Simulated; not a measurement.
# LaS (Fm-3m): notebook

Runs on LaS. Level: r2SCAN. Tasks: relaxation of cell and atoms.

Program: an electronic-structure code. These are calculated values, not measurements. Logs are shortened: lines on timing, memory, paths and dates and some standing lists are left out, and cuts for length are marked.

## 1. Starting point

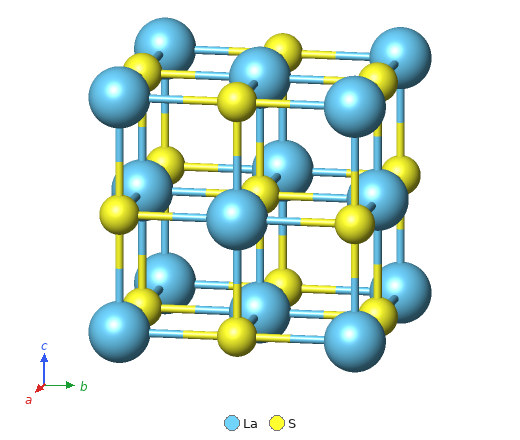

The structure, seen slightly off an axis (lanthanum blue, sulfur yellow).

## 2. Relaxation of cell and atoms, r2SCAN

The input, input.yaml:

```yaml
crystal:
  lattice:
    - [0.0, 2.927, 2.927]
    - [2.927, 0.0, 2.927]
    - [2.927, 2.927, 0.0]
  atoms:
    - { symbol: La, position: [0.0, 0.0, 0.0] }
    - { symbol: S, position: [0.5, 0.5, 0.5] }
hamiltonian:
  xc: r2scan
  pseudopotentials: { kind: paw }
kpoints:
  mp_grid: { grid: [8, 8, 8] }
scf:
  occupations: { method: fermi_dirac, width: 0.05 }
output:
  forces: true
  stress: true
  eigenvalues: true
  write_density: true
  write_potential: true
  elf: true
  volumetric_format: npy
relax:
  f_tol: 0.01
  max_steps: 40
  cell: { stress_tol: 0.05 }
```

Potentials or basis: built-in PAW.

Command:

```
> dft run input.yaml --threads 2 --pin off --max-ram 5632MiB --backend cpu --events-out ev --progress --plain --runs-dir out
```

Log:

```text
Warning: RAYON_NUM_THREADS=2 ignored (pool sized by the plan → 2); use --threads N
Engine: dft, aarch64-unknown-linux-gnu
Pseudopotentials: kind: paw
Pseudopotential: La, paw, valence charge 11, recommended cutoff 500 eV (meta_gga), La.paw
Pseudopotential: S, paw, valence charge 6, recommended cutoff 500 eV (meta_gga), S.paw
Functional definition: r2SCAN
  parameter k0 = 0.174
  parameter k1 = 0.065
  parameter a1 = 4.9479
  exchange = r2scan_x(k0 = k0, k1 = k1, a1 = a1)
  correlation = r2scan_c
Crystal: 2 atoms, lattice volume = 50.153 Å³
Basis set: ecut = 500 eV, 1243 PW (Γ), exchange–correlation on 128×128×128 points (64 copies of the dense FFT grid, shifted against one another)
Bands: 13, of which v1, the nominal top of the filled ones, is band 9 counted from 1 (8 counted from 0)
Symmetry: 48 space group operations
Space group: Fm-3m (ITA 225), of the structure as read, at distance tolerance 3.7e-5 Å
k-points: 29 of 512
Non-local potential: La, projectors of the file, l = 0: 3, l = 1: 2, l = 2: 2, l = 3: 3
Non-local potential: S, projectors of the file, l = 0: 2, l = 1: 2, l = 2: 2
PAW form: soft (Blöchl's): semilocal exchange-correlation on the pseudo side does not see the compensation charge
PAW frozen core: La, regenerated for the run's functional (the file was generated under x = pbe(κ = 0.804, μ = 0.2195149727645171), c = pbe(β = 0.06672455060314922))
PAW frozen core: S, regenerated for the run's functional (the file was generated under x = pbe(κ = 0.804, μ = 0.2195149727645171), c = pbe(β = 0.06672455060314922))
PAW one-centre angular grid: La, 974 points (default); XC on 160 Gauss nodes
PAW one-centre angular grid: S, 302 points (default); XC on 160 Gauss nodes
Initial density: superposition of atomic densities (neutral atoms: chi_scale 0, normalization atom), corrected by the library's trained network
Initial wavefunctions: pseudopotential atomic-orbital guess
Functional: x = r2scan, c = r2scan; τ floored in thin density (d = 2e-4 eV/Å³)
SCF iter   1: F=—  HF=-7175.310148 eV  |F-HF|=—  |Δ(HF+E_count)|=         —  Δρ=8.63e-3  dr2=4.66e-2  dr2_τ=9.77e-3  ethr=1.77e-3  ⟨swp⟩=4.8  Hψ=1953  notcnv=0
preconditioner: auto → none  [insulator: Δε(μ)=0.233 eV  Ē_g=12.809 eV  σ=0.050 eV  W_gap=0.65  n_scr=14 (ndim 8)  ℏωp=20.3 eV  f_vac=0.000  D(μ)=1.24/eV (n_scr^D=8)  ε∞_Penn≈3.5]
SCF iter   2: F=—  HF=-7175.361265 eV  |F-HF|=—  |Δ(HF+E_count)|=   5.11e-2  Δρ=2.66e-3  dr2=2.59e-3  dr2_τ=8.00e-4  ethr=2.74e-4  ⟨swp⟩=3.0  Hψ=1089  notcnv=0  defer=1
SCF iter   3: F=—  HF=-7175.361116 eV  |F-HF|=—  |Δ(HF+E_count)|=   1.49e-4  Δρ=1.38e-3  dr2=5.46e-4  dr2_τ=3.26e-5  ethr=1.52e-5  ⟨swp⟩=2.0  Hψ=643  notcnv=0  defer=1
SCF iter   4: F=—  HF=-7175.361284 eV  |F-HF|=—  |Δ(HF+E_count)|=   1.68e-4  Δρ=5.35e-4  dr2=1.02e-4  dr2_τ=8.11e-6  ethr=3.21e-6  ⟨swp⟩=2.0  Hψ=537  notcnv=0  defer=1
SCF iter   5: F=—  HF=-7175.361281 eV  |F-HF|=—  |Δ(HF+E_count)|=   3.01e-6  Δρ=9.18e-5  dr2=4.98e-6  dr2_τ=1.25e-7  ethr=5.98e-7  ⟨swp⟩=2.2  Hψ=555  notcnv=0  defer=1
SCF iter   6: F=—  HF=-7175.361282 eV  |F-HF|=—  |Δ(HF+E_count)|=   8.02e-7  Δρ=1.50e-5  dr2=1.12e-7  dr2_τ=5.68e-9  ethr=2.93e-8  ⟨swp⟩=2.0  Hψ=523  notcnv=0  defer=1
SCF iter   7: F=-7175.361282 eV  HF=-7175.361282 eV  |F-HF|=3.73e-9  |Δ(HF+E_count)|=   3.19e-8  Δρ=3.84e-6  dr2=9.69e-9  dr2_τ=2.84e-10  ethr=5.88e-10  ⟨swp⟩=8.9  Hψ=2687  notcnv=0
[... 46 lines left out ...]
SCF iter   4: F=—  HF=-7175.365832 eV  |F-HF|=—  |Δ(HF+E_count)|=  2.22e-10  Δρ=2.91e-7  dr2=2.05e-11  dr2_τ=4.58e-12  ethr=1.54e-11  ⟨swp⟩=2.7  Hψ=597  notcnv=0
SCF iter   5: F=-7175.365832 eV  HF=-7175.365832 eV  |F-HF|=1.00e-11  |Δ(HF+E_count)|=  5.28e-11  Δρ=1.32e-7  dr2=3.58e-12  dr2_τ=1.33e-12  ethr=1.00e-12  ⟨swp⟩=5.3  Hψ=1507  notcnv=0
SCF 5 converged in 5 iterations: F = -7175.365832 eV  dr2 = 3.58e-12
relax step   5: F+E_penalty+E_count = -7175.36583228 eV  Δ(F+E_penalty+E_count) = -1.932e-4 eV  max|allowed force component| = 9.203e-30 eV/Å  Δτ_max = 0.0000 Å  P = -0.001 GPa  Ω = 51.080 Å³  stress off target by 1.43e-3 GPa  SCF on the basis re-selected at this cell (its energy is not comparable with the rows above)  (5 SCF iters)
[... 1 line left out ...]
SCF converged after 5 iterations
Free energy (F): -7175.365832 eV
Harris-Foulkes:  -7175.365832 eV  (|F-HF|=1.00e-11)
Internal energy: -7175.355412 eV  (E = F + TS)
E sigma→0 (E₀):  -7175.360622 eV
Entropy (-TS):   -0.010421 eV (-5.210 meV/atom)
Fermi energy:    11.743022 eV
--- Per-component energies (eV) ---
  E_band       = -33.374692
  E_kinetic    = 300.463172
  E_local      = -395.482225  (includes V_loc(G=0)·N_el)
  E_nonlocal   = 122.822022
  E_hartree    = 125.786013
  E_xc         = -225.315704
  E_vxc        = -256.405778  (∫ρ·V_xc dr)
  E_paw        = -6047.825610  (= ΣΔE_a)
  E_vpaw       = -68.705506  (= ΣTr[D̂ρ^β])
  E_aug_tail   = 0.000001  (compensation charges beyond the density's cutoff)
  E_vtau       = 12.361583  (kinetic-family band-sum trace: ∫τ·v_τ [+ j·A + Jᵃ·Aᵃ] dr)
  E_ewald      = -1055.761827
  E_core_change = -0.041254  (= ΣΔE_core)
  E_smearing   = -0.010421  (= −TS)
  E_closure    = 0.000000  (closes the sum)
  Σ components = -7175.365832   (vs F -7175.365832, Δ=0.00e0)
--- Forces (eV/Å), atoms counted from 1 ---
  atom   1  La    -0.00000000    -0.00000000    -0.00000000
  atom   2  S      0.00000000     0.00000000     0.00000000
  max |Σ_I F_I| component: 1.10e-29 eV/Å
--- Stress (GPa, compression-positive) ---
       -0.001429       0.000000      -0.000000
        0.000000      -0.001429       0.000000
       -0.000000      -0.000000      -0.001429
  P = ⅓ Tr σ = -0.0014 GPa (-0.014 kbar)
--- Band table (eV; the first three rows and the last of 29) ---
  k-point 0: bands = ["-22.7007", "-5.7936", "-5.7936", "-5.7936", "-3.0072", "8.0571", "8.0571", "8.0571", "11.9238", "11.9238", "11.9238", "12.9242", "12.9242"]
  k-point 1: bands = ["-22.6899", "-6.0310", "-5.8011", "-5.8011", "-2.7311", "7.5808", "7.7616", "7.7616", "11.8793", "12.1498", "12.1498", "13.2606", "13.2606"]
  k-point 2: bands = ["-22.6636", "-6.4880", "-5.8190", "-5.8190", "-2.1742", "6.6644", "7.1978", "7.1978", "12.0398", "12.7079", "12.7079", "13.5936", "13.5936"]
  k-point 28: bands = ["-22.6032", "-6.2789", "-6.2544", "-6.2544", "-2.3521", "6.6203", "7.5584", "7.5584", "12.2289", "12.2289", "13.6211", "13.6211", "13.6704"]
--- Relaxed structure (4 steps of the walk, 3 accepted, 1 SCFs on fresh bases) ---
  F+E_penalty+E_count = -7175.36583228 eV   max|allowed force component| = 9.203e-30 eV/Å   (the final SCF, on the basis selected at the relaxed cell)
  cell:  # Å, volume = 51.0797 Å³
    - [1.8852876521713683e-33, 2.944914737450049, 2.944914737450049]
    - [2.944914737450049, 8.152595252632945e-34, 2.944914737450049]
    - [2.944914737450049, 2.944914737450049, -5.095372032895589e-34]
  atoms:
    - { symbol: La, position: [1.86232133039837e-47, -1.8155684936519672e-47, -2.1740069087077205e-47] }
    - { symbol: S, position: [0.49999999999999994, 0.49999999999999994, 0.49999999999999994] }
```

rho_z.tsv:

```text
# z_ang	rho[e/angstrom^3]
# format = dft-planar-average/11
# lattice	0.000000000	2.944914737	2.944914737
# lattice	2.944914737	0.000000000	2.944914737
# lattice	2.944914737	2.944914737	-0.000000000
# sites	2
# site	57	-0.000000000	-0.000000000	0.000000000
# site	16	2.944914737	2.944914737	2.944914737
0.000000	4.190034e-1
0.130148	4.167822e-1
0.260296	4.102950e-1
0.390444	3.996669e-1
0.520592	3.844379e-1
0.650740	3.640640e-1
[... 24 lines left out ...]
3.904442	4.102950e-1
4.034590	4.167822e-1
```

v_z.tsv:

```text
# z_ang	v_es[eV]	v_tot[eV]
# format = dft-planar-average/11
# xc	r2scan
# density_cutoff_ev	2000
# datasets	La=:simpson_from_first_knot:soft:shift=0	S=:simpson_from_first_knot:soft:shift=0
# lattice	0.000000000	2.944914737	2.944914737
# lattice	2.944914737	0.000000000	2.944914737
# lattice	2.944914737	2.944914737	-0.000000000
# sites	2
# site	57	-0.000000000	-0.000000000	0.000000000
# site	16	2.944914737	2.944914737	2.944914737
0.000000	1.492509e0	-9.230135e0
0.130148	1.508132e0	-9.226637e0
0.260296	1.611450e0	-9.139762e0
0.390444	1.921670e0	-8.813307e0
0.520592	2.530924e0	-8.193868e0
0.650740	3.453298e0	-7.316430e0
[... 24 lines left out ...]
3.904442	1.611450e0	-9.139762e0
4.034590	1.508132e0	-9.226637e0
```

Wall time 12 s (2 threads of Arm Neoverse V2, shared host); peak memory 0.48 GiB.

What came out:

```
Free energy                            : -7175.3658 eV
Relaxed volume                         : 25.54 Å³/atom
Relaxed cell                           : a = 4.165 Å, b = 4.165 Å, c = 4.165 Å, α = 60.00°, β = 60.00°, γ = 60.00°
Space group after relaxing (to 0.05 Å) : Fm-3m (No. 225)
Energy gained by relaxing              : 2.3 meV/atom
Ionic steps                            : 4
Pressure after relaxing                : 0.0 GPa
Band gap on the k mesh                 : none (metal or under the smearing width)
```

The path:
```
step  energy change (eV)  largest force (eV/Å)  volume (Å³)
   1              0.0000                0.0000        50.15
   2             -0.0043                0.0000        51.12
   3             -0.0044                0.0000        51.08
   4             -0.0046                0.0000        51.08
```

Final structure:
```yaml
crystal:
  lattice:
    - [0.00000, 2.94491, 2.94491]
    - [2.94491, 0.00000, 2.94491]
    - [2.94491, 2.94491, 0.00000]
  atoms:
    - { symbol: La, position: [0.00000, 0.00000, 0.00000] }
    - { symbol: S, position: [0.50000, 0.50000, 0.50000] }
```

Levels at points of the mesh, in eV from the Fermi level:
| k point | band 6 | band 7 | band 8 | band 9 | band 10 | band 11 |
| --- | --- | --- | --- | --- | --- | --- |
| (0.00, 0.00, 0.00) | -3.69 | -3.69 | -3.69 | 0.18 | 0.18 | 0.18 |
| (0.00, 0.00, -0.50) | -6.11 | -5.15 | -5.15 | 1.21 | 1.61 | 1.61 |
| (0.00, -0.50, -0.50) | -4.13 | -3.75 | -3.75 | -1.88 | 1.81 | 1.82 |

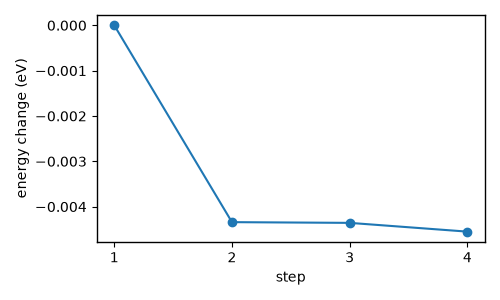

Energy along the run.

Axes a, b and c in the maps are those of the conventional cell.

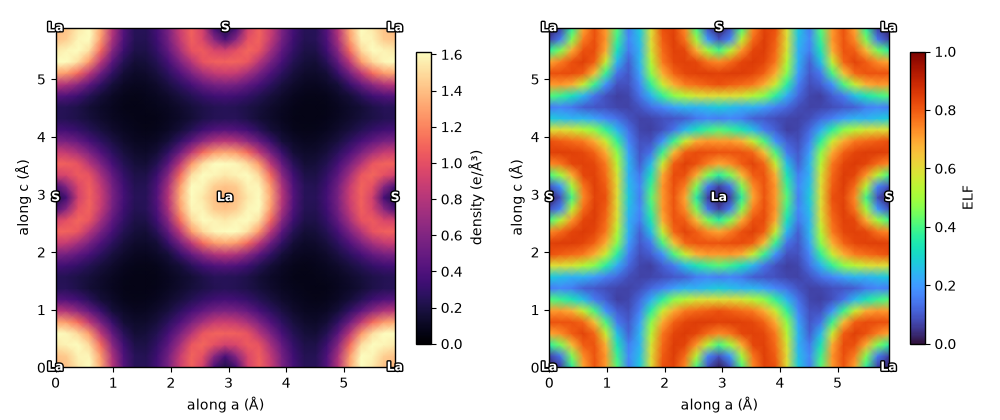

Density (left) and ELF (right) in the ac plane at y = 0.000 (fractional), which holds La and S. Only atoms in the plane are labelled. Both are smooth pseudo-fields of the valence electrons: close to the nuclei they are not physical.

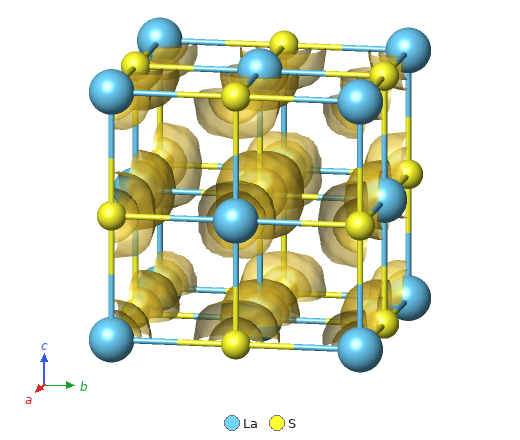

Surface of ELF = 0.79, just under the lower of the main maxima, in one cell; it is cut at the cell's faces.

Maxima of ELF: 0.85 in the shell around S, 0.9 Å from S.

Caveat: the magnetic or orbital state may not be the lowest; the plane-wave basis is chosen anew once the cell has moved, so the energies of steps on either side of that aren't comparable; the PAW data sets come from PBE, with cores solved anew for the run's functional, which leaves a small shift of forces and pressure.

[end of part 1 of 2]
